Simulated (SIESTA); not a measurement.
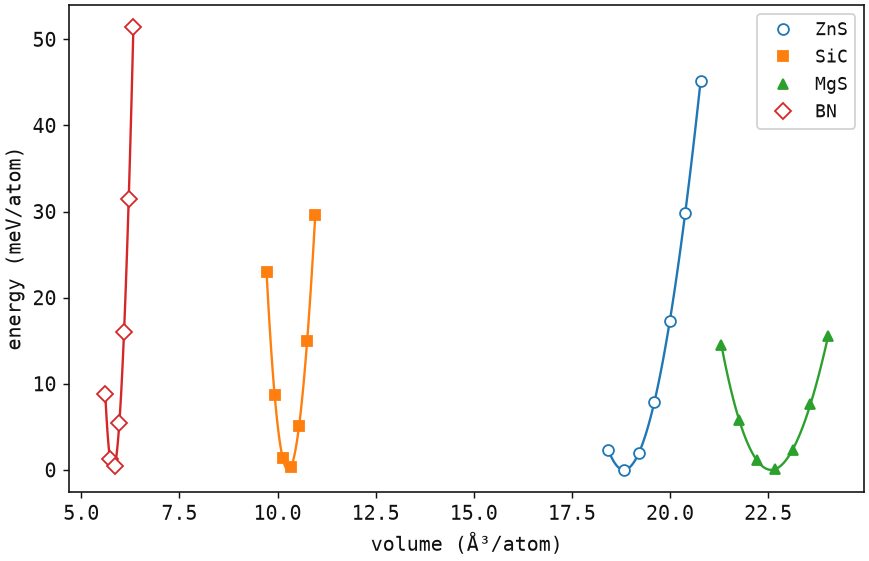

Plotted: energy against volume, with one curve for each compound, for BN, MgS, SiC and ZnS (all in space group P6_3mc (No. 186)).

How it was computed, with SIESTA 5.4.2: DFT in numerical atomic orbitals with pseudopotentials, no spin polarisation; energies at scaled volumes of the given cell, shape and fractions fixed, counted from the fit's minimum, third-order Birch-Murnaghan fit. Level: LDA.

- occupations: Fermi–Dirac
- smearing width: 0.05 eV
- potentials: PseudoDojo 0.4 standard, converted to PSML, two zetas on semicore shells

Settings that differ: ZnS: k mesh 8×8×5; SiC: k mesh 10×10×5; MgS: k mesh 8×8×4; BN: k mesh 12×12×6.

Question: Order the curves by fitted equilibrium volume, smallest first.

Answer: BN 5.807, SiC 10.271, ZnS 18.826, MgS 22.578 Å³/atom.

Question: Order the curves by fitted bulk modulus, smallest first.

Answer: MgS 59.2, ZnS 84.8, SiC 227.8, BN 403.4 GPa.

Note: mulliken charges mean little with such far-reaching orbitals (ZnS, MgS, BN); short basis over semicore shells (ZnS); valence orbitals made in semicore potential (ZnS); the atomic fractions, and in a volume scan the shape, are frozen while scaling, which makes layered, chain and framework solids too stiff.

The computed values:

ZnS:
```tsv
volume (Å³/atom)	energy (meV/atom)
18.43	2.33
18.82	0.00
19.21	2.01
19.60	7.91
19.99	17.29
20.39	29.81
20.78	45.14
```

SiC:
```tsv
volume (Å³/atom)	energy (meV/atom)
9.72	22.96
9.93	8.64
10.13	1.32
10.34	0.33
10.55	5.08
10.75	15.00
10.96	29.62
```

MgS:
```tsv
volume (Å³/atom)	energy (meV/atom)
21.31	14.50
21.76	5.79
22.22	1.10
22.67	0.07
23.12	2.33
23.58	7.59
24.03	15.54
```

BN:
```tsv
volume (Å³/atom)	energy (meV/atom)
5.6110	8.79
5.7303	1.31
5.8497	0.39
5.9691	5.45
6.0885	15.95
6.2079	31.42
6.3273	51.39
```

Run times: 4 timed runs behind this (LDA equation of state; inputs of 4 atoms) took 3.6 to 28 min of wall time each, on one thread of various Arm Neoverse and Intel Xeon processors. The hosts were shared with other jobs, which can slow a run.
